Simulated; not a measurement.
# YZn$_{15}$Se$_{16}$ (cell with a defect): what the fields show

Input

```
crystal:
  lattice:
    - [5.7317610629, -5.7317610629, 5.7317610629]
    - [-5.7317610629, 5.7317610629, 5.7317610629]
    - [-5.7317610629, -5.7317610629, -5.7317610629]
  atoms:
    - { symbol: "Y", position: [0.25, 0.75, 0.0], spin: 0.2 }
    - { symbol: Zn, position: [0.5, 0.75, 0.75] }
    - { symbol: Zn, position: [0.75, 0.75, 0.5] }
    - { symbol: Zn, position: [0.0, 0.0, 1.0] }
    - { symbol: Zn, position: [0.25, 0.0, 0.75] }
    - { symbol: Zn, position: [0.0, 0.75, 0.25] }
    - { symbol: Zn, position: [0.75, 0.25, 0.0] }
    - { symbol: Zn, position: [0.5, 0.0, 0.5] }
    - { symbol: Zn, position: [0.75, 0.0, 0.25] }
    - { symbol: Zn, position: [0.0, 0.25, 0.75] }
    - { symbol: Zn, position: [0.5, 0.5, 0.0] }
    - { symbol: Zn, position: [0.25, 0.25, 0.5] }
    - { symbol: Zn, position: [0.75, 0.5, 0.75] }
    - { symbol: Zn, position: [0.5, 0.25, 0.25] }
    - { symbol: Zn, position: [0.0, 0.5, 0.5] }
    - { symbol: Zn, position: [0.25, 0.5, 0.25] }
    - { symbol: Se, position: [0.25, 0.0, 0.0], spin: 0.2 }
    - { symbol: Se, position: [0.5, 0.0, 0.75] }
    - { symbol: Se, position: [0.75, 0.0, 0.5] }
    - { symbol: Se, position: [0.0, 0.25, 0.0] }
    - { symbol: Se, position: [0.25, 0.25, 0.75] }
    - { symbol: Se, position: [0.0, 0.0, 0.25] }
    - { symbol: Se, position: [0.75, 0.5, 0.0] }
    - { symbol: Se, position: [0.5, 0.25, 0.5] }
    - { symbol: Se, position: [0.75, 0.25, 0.25] }
    - { symbol: Se, position: [0.0, 0.5, 0.75], spin: 0.2 }
    - { symbol: Se, position: [0.5, 0.75, 0.0], spin: 0.2 }
    - { symbol: Se, position: [0.25, 0.5, 0.5] }
    - { symbol: Se, position: [0.75, 0.75, 0.75] }
    - { symbol: Se, position: [0.5, 0.5, 0.25] }
    - { symbol: Se, position: [0.0, 0.75, 0.5] }
    - { symbol: Se, position: [0.25, 0.75, 0.25], spin: 0.2 }
  host:
    lattice:
      - [0.0, 2.8658805314, 2.8658805314]
      - [2.8658805314, 0.0, 2.8658805314]
      - [2.8658805314, 2.8658805314, 0.0]
    atoms:
      - { symbol: Zn, position: [0.0, 0.0, 0.0] }
      - { symbol: Se, position: [0.75, 0.75, 0.75] }
basis:
  ecutwfc: 420
  xc_grid: 2
kpoints:
  mp_grid: { grid: [2, 2, 2], shift: [0.5, 0.5, 0.5] }
hamiltonian:
  xc: pbe
scf:
  occupations: { method: gaussian, width: 0.02 }
  lower_state_search: "off"
output:
  forces: true
  stress: false
  eigenvalues: true
  populations: true
  charged_corrections:
    defect_position: [0.25, 0.75, 0.0]
    epsilon: [[10.7895, 0.0, 0.0], [0.0, 10.7895, 0.0], [0.0, 0.0, 10.7895]]
  write_density: true
  write_potential: true
  elf: true
  volumetric_format: npy
magnetization:
  spin_polarized: true
relax:
  adjacent_minimum: "off"
  f_tol: 0.03
  max_steps: 40
```

Run with:

```sh
dft run input.yaml --threads 8 --pin off --max-ram 16384MiB --backend cpu --events-out ev --progress --plain --runs-dir out
```

The fields are those of the run's last geometry, not of the input's.

The program warned that a starting moment wasn't kept; spin-polarised, but the moments vanished.

Method: DFT PBE, scalar-relativistic, plane waves, PAW.

In a PAW calculation such maps are meaningful between the atoms, not at the nuclei.

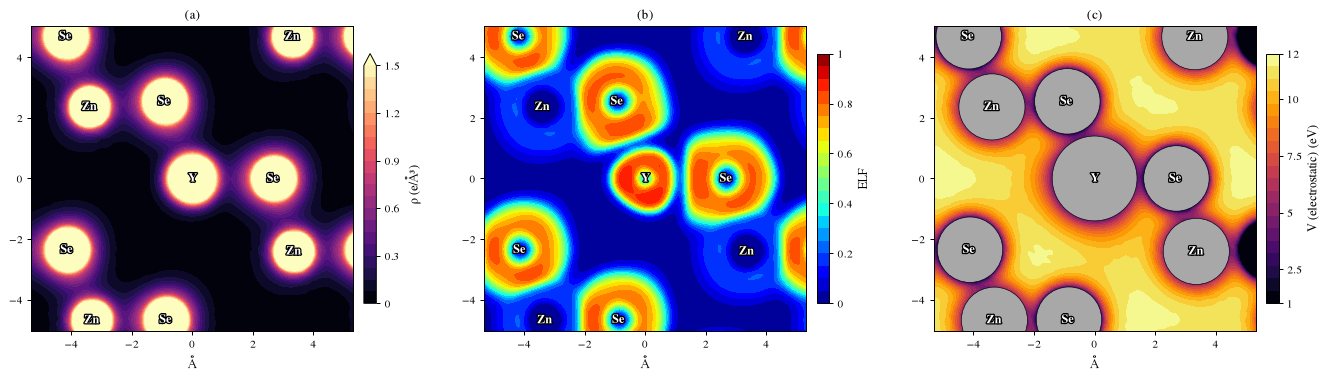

Figure 1. (a) valence pseudo-density; (b) electron localisation function; (c) electrostatic potential energy of an electron on the (010) plane of the calculation cell. Grey discs cover the atomic cores in the potential map.

**Interpret the plot.**

Atoms in the plane: Y, Zn and Se. Zn–Se (2.46 Å): ρ is about 0.45 e/Å³ halfway; the ELF is about 0.60 at the midpoint. Y–Se (2.70 Å): ρ is about 0.38 e/Å³ halfway; the ELF is about 0.45 at the midpoint. Zn–Se (2.50 Å): the density is about 0.42 e/Å³ at the midpoint, with its minimum of 0.37 e/Å³ about 1.1 Å from Zn; the ELF is about 0.55 at the midpoint. The density dies away to nearly zero in the voids. The features right at Y lie inside the PAW spheres, where the map follows smoothed inner orbitals and isn't to be read closely. Outside the cores the potential energy rises away from the atoms and is highest about 2.3 Å from the nearest atoms; its zero is arbitrary.

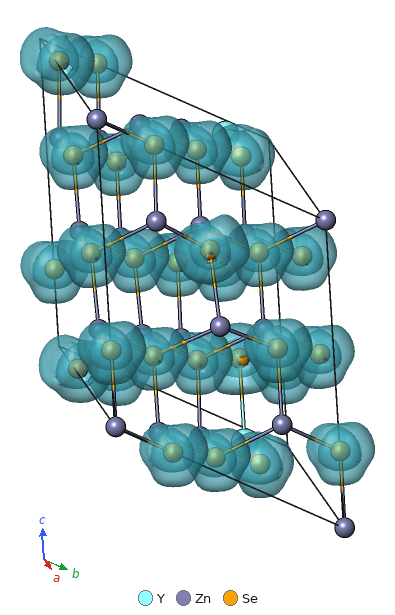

Figure 2. Isosurface of the ELF at 0.75 (cyan), seen slightly off an axis. Core shells and regions of very low density are left out. Sticks mark near contacts.

**Identify the bonds, lone pairs and shells in this picture.**

The surface consists of 16 regions wrapped around Se (the valence shell of each), counted in one cell of 32 atoms. Regions shared between cells count once.

**Does the calculation make it a metal, or give it a gap?**

It has no gap at the Fermi level in this calculation.

The PBE relaxation behind this (32 atoms in its input) needed 3 min (wall time) on 8 threads of Arm Neoverse V2, with a peak memory of 4.1 GiB. The machine was shared, and the program was a development build.
